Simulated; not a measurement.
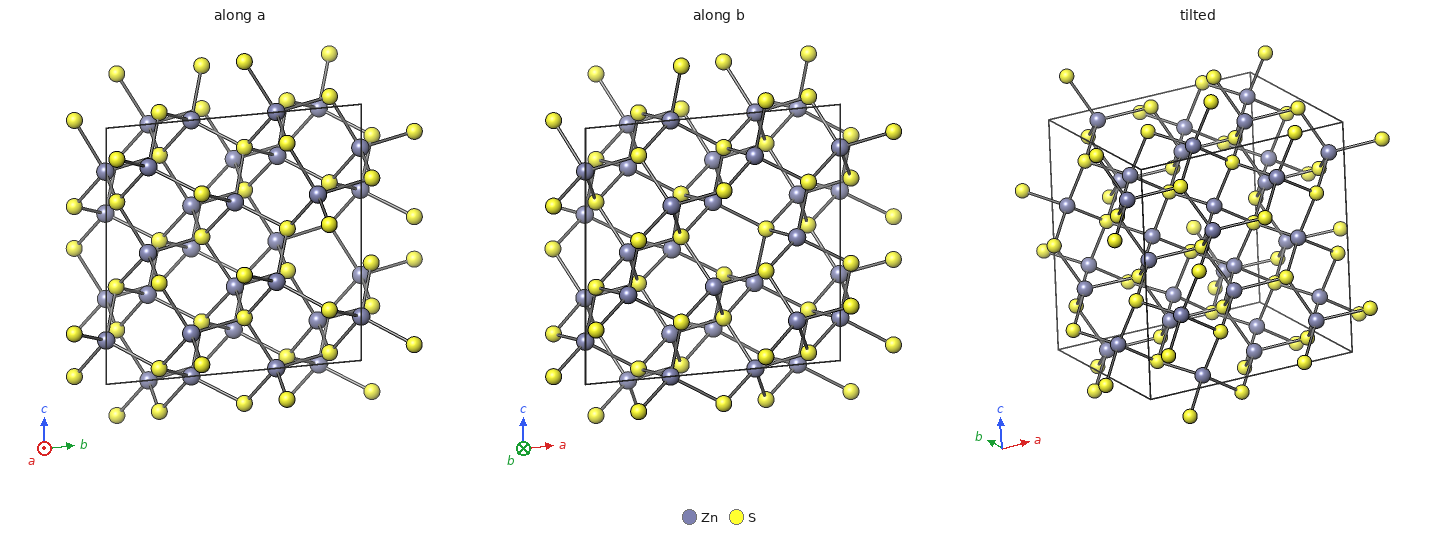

Ball-and-stick drawing of the structure, looking along the a axis, along the b axis and slightly off an axis. The frame is the simulation cell; atoms at its boundary are shown with their periodic copies. A few atoms beyond the faces are included.

The box has a = 9.94 Å, b = 9.94 Å, c = 9.94 Å, α = 84.08°, β = 84.08°, γ = 84.08°.

The composition is Zn₂₃S₂₄.

Identify the Bravais lattice.

Answer. Rhombohedral (trigonal R) lattice; the crystal system is trigonal.

What is Zn bonded to?

Answer. Each Zn has four S in a tetrahedral arrangement at about 2.3 to 2.4 Å.

Does the bonding give isolated units, chains, sheets or a framework?

Answer. The bonds build a three-dimensional framework.

The initial geometry was a structure listed in the Materials Project, repeated into a supercell with a point defect put in. The atoms were relaxed in a fixed cell with the program, DFT PBE, scalar-relativistic, plane waves, PAW.

Cost: the PBE relaxation behind this (47 atoms in its input) took 5.8 min (wall time) on 4 threads of Arm Neoverse V1, with a peak memory of 5.1 GiB. The host was shared, and the program was a development build.
